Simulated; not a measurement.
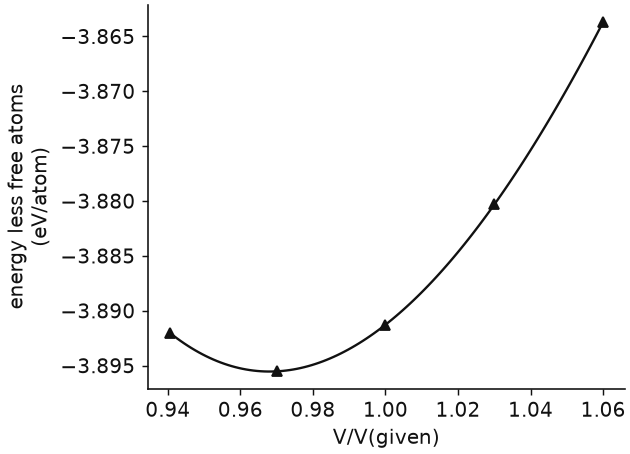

The picture above shows the energy less free atoms against V/V(given) for CaPd, space group Pm-3m (No. 221).

The given structure:
```
CELL_PARAMETERS angstrom
3.50569 0.00000 0.00000
0.00000 3.50569 0.00000
0.00000 0.00000 3.50569
ATOMIC_POSITIONS crystal
Ca 0.00000 0.00000 0.00000
Pd 0.50000 0.50000 0.50000
```

How it was computed, with an electronic-structure code: periodic Kohn-Sham DFT of a crystal at fixed atoms, scaled to the stated factor times the given cell; pressure positive in compression, energy less spherical unpolarised free atoms. Level: PBEsol.

```tsv
setting	value
method	all-electron LAPW
relativity	scalar
k mesh	12×12×12
occupations	Fermi–Dirac
smearing width	0.05 eV
basis error target	0.25 (meV/atom)
nucleus	Gaussian
```

V(given) is 21.54 Å³/atom.

From this curve and the settings, what does the calculation give for the pressure at the same points?

The pressure falls from 1.971 GPa at V/V(given) 0.941 to −4.744 GPa at 1.060, and changes sign near 0.968.

```
V/V(given)  pressure (GPa)
     0.941           1.971
     0.970          -0.122
     1.000          -1.926
     1.030          -3.452
     1.060          -4.744
```

Time and hardware: 5 timed runs behind this (inputs of 2 atoms) took 22 to 30 s of wall time each (median 23 s), on one thread of Arm Neoverse V1. Launch command: `dft run input.yaml --threads 1 --pin off --max-ram 2048MiB --backend cpu --events-out ev --progress --plain --runs-dir out`. The hosts were shared with other jobs. The program was a development build.
